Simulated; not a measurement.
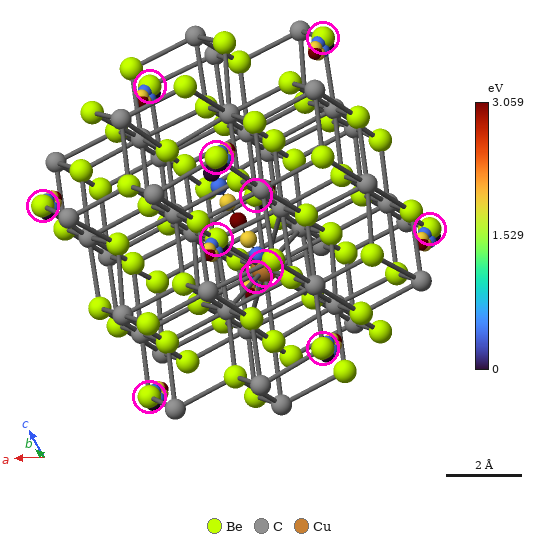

A search for the minimum-energy path of a defect cell of composition Be₁₆CuC₈ (25 atoms in the cell) by the nudged elastic band. Images are numbered from 0 (start) to 6 (end). The start is drawn whole; smaller spheres mark the moving atoms (Be, Cu) in the later images, joined by lines and coloured by the energy of the image relative to the start. A ball-and-stick model of the atoms within 5.7 Å of the middle of the path, seen from a free direction. The atoms that move most are ringed. Bonds to atoms that aren't drawn are left out.

These are results of DFT PBE, scalar-relativistic, plane waves, PAW, not measurements. Settings: plane-wave cutoff 420 eV; k-point mesh 3 × 3 × 3; Gaussian smearing 0.02 eV; 5 movable images; climbing image.

**What moves, how far, and at what cost in energy?**

The Cu atom travels furthest, 3.06 Å from end to end, along +c, on a straight line. At the highest image its nearest neighbour (Be) is 1.75 Å away, against 2.01 Å at the start, and the surrounding atoms stand up to 0.59 Å off the mean of their end positions. The two ends have the same energy, and the highest point, image 3, lies 3.06 eV above the start. The band converged in 8 iterations. The largest component of the band force went from 45 to 0.019 eV/Å. The climbing image converged on the top of the path. Its curvatures weren't checked.

Limits of the set-up: the periodic images lie only 6.1 Å apart, so the values are limited by the cell's size.

Run time: the PBE path search behind this (25 atoms in its input) took 5.3 min on 4 threads of Arm Neoverse V1, with a peak memory of 1.3 GiB. The command was `dft run input.yaml --threads 4 --pin off --max-ram 8192MiB --backend cpu --events-out ev --progress --plain --runs-dir out`. The host was shared, so the time is rough. The program was a development build.
